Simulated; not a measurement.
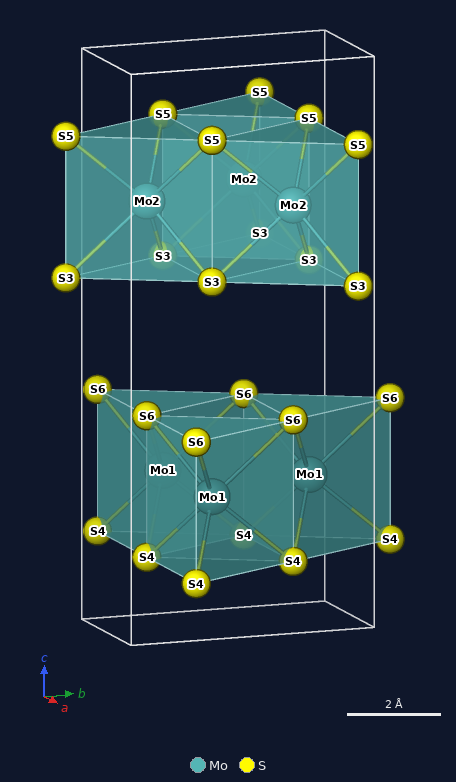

Fig. 1: The input geometry of run A (polyhedral view of the cell 2 times as large as that of the calculation, set on its symmetry axes, seen slightly off an axis; polyhedra are completed across the faces of the cell; atoms are numbered from 1 in the order of the input).

**Mending a single-point calculation on MoS$_{2}$**

System: MoS$_{2}$ (6 atoms in the cell).
Method of run A: DFT, PBEsol, plane waves, PAW, no spin polarisation.

The structure derives from an entry of the Crystallography Open Database. Some settings of this run were made unusual or wrong on purpose. Text and figures count atoms from 1; the logs count them from 0 in places.

Input file, run A:
```yaml
crystal:
  lattice:
    - [3.0471892411, 0.0, 0.0]
    - [-1.5235946205, 2.8021768987, 0.0]
    - [0.0, 0.0, 12.5788196111]
  atoms:
    - { symbol: Mo, position: [0.3333333333, 0.6666666667, 0.25] }
    - { symbol: Mo, position: [0.6666666667, 0.3333333333, 0.75] }
    - { symbol: S, position: [0.3333333333, 0.6666666667, 0.6260538431] }
    - { symbol: S, position: [0.6666666667, 0.3333333333, 0.1260538431] }
    - { symbol: S, position: [0.3333333333, 0.6666666667, 0.8739461569] }
    - { symbol: S, position: [0.6666666667, 0.3333333333, 0.3739461569] }
basis:
  ecutwfc: 420
kpoints:
  mp_grid: { grid: [1, 1, 1] }
hamiltonian:
  xc: pbesol
scf:
  occupations: { method: gaussian, width: 0.05 }
  max_iter: 100
output:
  forces: true
  eigenvalues: true
  stress: true
```

Command:
```bash
dft run input.yaml --threads 1 --pin off --max-ram 2560MiB --backend cpu --events-out ev --progress --plain --runs-dir out
```

Hardware: 1 thread of Intel Xeon (Sapphire Rapids), 64 GiB of memory available, shared host.

Output, shortened to warnings, some set-up lines, iterations and results (run A):
```
Basis set: ecut = 420 eV, 2115 PW (Γ), exchange–correlation on 48×48×180 points (8 copies of the dense FFT grid, shifted against one another)
Symmetry: 8 space group operations
k-points: 1
Initial density: superposition of atomic densities (neutral atoms: chi_scale 0, normalization atom), corrected by the library's trained network
[...]
SCF iter   1: F=—  HF=-13327.607697 eV  |F-HF|=—  |Δ(HF+E_count)|=         —  Δρ=1.19e-1  dr2=3.93e1  ethr=1.77e-3  ⟨swp⟩=6.0  Hψ=129  notcnv=0
SCF iter   2: F=—  HF=-13324.900344 eV  |F-HF|=—  |Δ(HF+E_count)|=    2.71e0  Δρ=8.77e-2  dr2=1.45e1  ethr=1.77e-3  ⟨swp⟩=4.0  Hψ=79  notcnv=0  defer=2
SCF iter   3: F=—  HF=-13323.094564 eV  |F-HF|=—  |Δ(HF+E_count)|=    1.81e0  Δρ=2.92e-2  dr2=8.28e-1  ethr=1.77e-3  ⟨swp⟩=3.0  Hψ=72  notcnv=0  defer=2
SCF iter   4: F=—  HF=-13322.986341 eV  |F-HF|=—  |Δ(HF+E_count)|=   1.08e-1  Δρ=1.17e-2  dr2=1.93e-1  ethr=1.59e-3  ⟨swp⟩=2.0  Hψ=52  notcnv=0  defer=2
SCF iter   5: F=—  HF=-13322.954021 eV  |F-HF|=—  |Δ(HF+E_count)|=   3.23e-2  Δρ=3.73e-3  dr2=2.13e-2  ethr=3.71e-4  ⟨swp⟩=2.0  Hψ=43  notcnv=0  defer=2
SCF iter   6: F=—  HF=-13322.953553 eV  |F-HF|=—  |Δ(HF+E_count)|=   4.68e-4  Δρ=9.89e-4  dr2=1.09e-3  ethr=4.10e-5  ⟨swp⟩=3.0  Hψ=70  notcnv=0  defer=2
SCF iter   7: F=—  HF=-13322.953353 eV  |F-HF|=—  |Δ(HF+E_count)|=   2.00e-4  Δρ=2.21e-4  dr2=1.39e-4  ethr=2.10e-6  ⟨swp⟩=2.0  Hψ=48  notcnv=0  defer=2
SCF iter   8: F=—  HF=-13322.953327 eV  |F-HF|=—  |Δ(HF+E_count)|=   2.60e-5  Δρ=5.50e-5  dr2=4.60e-6  ethr=2.67e-7  ⟨swp⟩=2.0  Hψ=44  notcnv=0  defer=2
SCF iter   9: F=—  HF=-13322.953293 eV  |F-HF|=—  |Δ(HF+E_count)|=   3.40e-5  Δρ=1.36e-5  dr2=2.19e-7  ethr=8.85e-9  ⟨swp⟩=2.0  Hψ=44  notcnv=0  defer=2
SCF iter  10: F=-13322.953293 eV  HF=-13322.953293 eV  |F-HF|=4.00e-9  |Δ(HF+E_count)|=   1.21e-7  Δρ=2.91e-6  dr2=9.93e-9  ethr=1.92e-10  ⟨swp⟩=10.0  Hψ=132  notcnv=0
SCF 1 converged in 10 iterations: F = -13322.953293 eV  dr2 = 9.93e-9
SCF converged after 10 iterations
Free energy (F): -13322.953293 eV
Harris-Foulkes:  -13322.953293 eV  (|F-HF|=4.00e-9)
Internal energy: -13322.953293 eV  (E = F + TS)
E sigma→0 (E₀):  -13322.953293 eV
Fermi energy:    12.398705 eV
--- Per-component energies (eV) ---
  E_band       = -252.512606
  E_kinetic    = 1355.738238
  E_local      = -4196.624075  (includes V_loc(G=0)·N_el)
  E_nonlocal   = 402.147298
  E_hartree    = 1657.226201
  E_xc         = -755.133443
  E_vxc        = -814.111990  (∫ρ·V_xc dr)
  E_paw        = -8627.307203  (= ΣΔE_a)
  E_vpaw       = -314.117178  (= ΣTr[D̂ρ^β])
  E_aug_tail   = 0.000076  (compensation charges beyond the density's cutoff)
  E_ewald      = -3159.666782
  E_core_change = 0.666396  (= ΣΔE_core)
  E_smearing   = -0.000000  (= −TS)
  E_closure    = -0.000000  (closes the sum)
  Σ components = -13322.953293   (vs F -13322.953293, Δ=0.00e0)
--- Forces (eV/Å), atoms counted from 1 ---
  atom   1  Mo     0.00000000     0.08313517     0.00000000
  atom   2  Mo    -0.00000000    -0.08313517     0.00000000
  atom   3  S      0.00000000     0.05181479     4.22775542
  atom   4  S     -0.00000000    -0.05181479     4.22775542
  atom   5  S      0.00000000     0.05181479    -4.22775542
  atom   6  S     -0.00000000    -0.05181479    -4.22775542
  max |Σ_I F_I| component: 6.94e-18 eV/Å
--- Stress (GPa, compression-positive) ---
       37.780127      -0.000000       0.000000
       -0.000000      34.143628       0.000000
        0.000000       0.000000     -13.815750
  P = ⅓ Tr σ = 19.3693 GPa (193.693 kbar)
```

### Diagnose this run and give a change of the input that cures it.

The input was spoiled on purpose: one k-point for a small cell (`kpoints.mp_grid.grid`). One point cannot sample the zone of a small cell. The program still converged; that alone doesn't make its numbers results for the intended system.

A run of the same system that converges differs from this input as follows (lines with − go, lines with + come):
```diff
-  mp_grid: { grid: [1, 1, 1] }
+  mp_grid: { grid: [12, 12, 2] }
-  max_iter: 100
```

Output, shortened to warnings, some set-up lines, iterations and results (run B):
```
Basis set: ecut = 420 eV, 2115 PW (Γ), exchange–correlation on 48×48×180 points (8 copies of the dense FFT grid, shifted against one another)
Symmetry: 8 space group operations
k-points: 86 of 288
Initial density: superposition of atomic densities (neutral atoms: chi_scale 0, normalization atom), corrected by the library's trained network
[...]
SCF iter   1: F=—  HF=-13340.224479 eV  |F-HF|=—  |Δ(HF+E_count)|=         —  Δρ=6.92e-3  dr2=4.05e-2  ethr=1.77e-3  ⟨swp⟩=6.7  Hψ=12074  notcnv=0
SCF iter   2: F=—  HF=-13340.225243 eV  |F-HF|=—  |Δ(HF+E_count)|=   7.64e-4  Δρ=3.71e-3  dr2=7.03e-3  ethr=7.78e-5  ⟨swp⟩=2.5  Hψ=5076  notcnv=0  defer=19
SCF iter   3: F=—  HF=-13340.226566 eV  |F-HF|=—  |Δ(HF+E_count)|=   1.32e-3  Δρ=1.77e-3  dr2=1.82e-3  ethr=1.35e-5  ⟨swp⟩=2.3  Hψ=3846  notcnv=0  defer=19
SCF iter   4: F=—  HF=-13340.227045 eV  |F-HF|=—  |Δ(HF+E_count)|=   4.79e-4  Δρ=1.80e-4  dr2=6.46e-5  ethr=3.50e-6  ⟨swp⟩=2.1  Hψ=4004  notcnv=0  defer=19
SCF iter   5: F=—  HF=-13340.227032 eV  |F-HF|=—  |Δ(HF+E_count)|=   1.23e-5  Δρ=4.23e-5  dr2=3.31e-6  ethr=1.24e-7  ⟨swp⟩=2.0  Hψ=3813  notcnv=0  defer=19
SCF iter   6: F=—  HF=-13340.227034 eV  |F-HF|=—  |Δ(HF+E_count)|=   2.11e-6  Δρ=1.17e-5  dr2=4.29e-7  ethr=6.36e-9  ⟨swp⟩=2.0  Hψ=3809  notcnv=0  defer=21
SCF iter   7: F=-13340.227035 eV  HF=-13340.227035 eV  |F-HF|=1.14e-8  |Δ(HF+E_count)|=   2.88e-7  Δρ=3.41e-6  dr2=1.96e-8  ethr=1.92e-10  ⟨swp⟩=8.9  Hψ=11906  notcnv=0
SCF 1 converged in 7 iterations: F = -13340.227035 eV  dr2 = 1.96e-8
SCF converged after 7 iterations
Free energy (F): -13340.227035 eV
Harris-Foulkes:  -13340.227035 eV  (|F-HF|=1.14e-8)
Internal energy: -13340.227035 eV  (E = F + TS)
E sigma→0 (E₀):  -13340.227035 eV
Fermi energy:    11.139535 eV
--- Per-component energies (eV) ---
  E_band       = -319.767082
  E_kinetic    = 1313.799735
  E_local      = -4127.418100  (includes V_loc(G=0)·N_el)
  E_nonlocal   = 402.999150
  E_hartree    = 1605.055236
  E_xc         = -751.770277
  E_vxc        = -809.701378  (∫ρ·V_xc dr)
  E_paw        = -8623.892464  (= ΣΔE_a)
  E_vpaw       = -309.561669  (= ΣTr[D̂ρ^β])
  E_aug_tail   = 0.000071  (compensation charges beyond the density's cutoff)
  E_ewald      = -3159.666782
  E_core_change = 0.666396  (= ΣΔE_core)
  E_smearing   = -0.000000  (= −TS)
  E_closure    = 0.000000  (closes the sum)
  Σ components = -13340.227035   (vs F -13340.227035, Δ=0.00e0)
--- Forces (eV/Å), atoms counted from 1 ---
  atom   1  Mo     0.00000000     0.35996645     0.00000000
  atom   2  Mo    -0.00000000    -0.35996645     0.00000000
  atom   3  S      0.00000000     0.18220913    -0.00272036
  atom   4  S     -0.00000000    -0.18220913    -0.00272036
  atom   5  S      0.00000000     0.18220913     0.00272036
  atom   6  S     -0.00000000    -0.18220913     0.00272036
  max |Σ_I F_I| component: 4.34e-19 eV/Å
--- Stress (GPa, compression-positive) ---
        6.328793      -0.000000       0.000000
       -0.000000      -5.057394       0.000000
        0.000000       0.000000       0.030228
  P = ⅓ Tr σ = 0.4339 GPa (4.339 kbar)
```

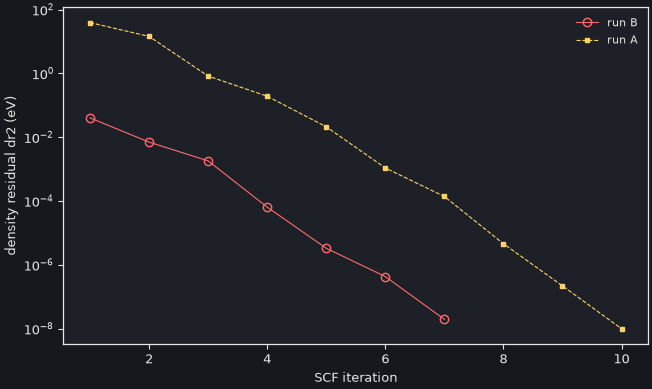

Fig. 2: Convergence of the two runs: density residual dr2 against the SCF iteration. Run B takes 7 iterations in all, and run A takes 10.

The two runs side by side:

```csv
quantity,run A,run B
outcome,converged,converged
free energy per atom (eV),−2220.4922,−2223.3712
gap on the mesh (eV),1.65,1.01
pressure (GPa),19.37,0.43
largest force (eV/Å),4.228,0.360
SCF iterations,10,7
irreducible k-points,1,86
plane waves at Γ,2115,2115
wall time (shared host),0.76 s,9.9 s
```

The free energy of run B is 2879.0 meV per atom lower, which comes mainly from the change of mesh; a solver setting shouldn't move a converged energy. The gap on the mesh goes from 1.65 to 1.01 eV. The pressure goes from 19.37 to 0.43 GPa. The largest force goes from 4.228 to 0.360 eV/Å. The SCF takes 7 iterations against 10. The irreducible k-points go from 1 to 86.
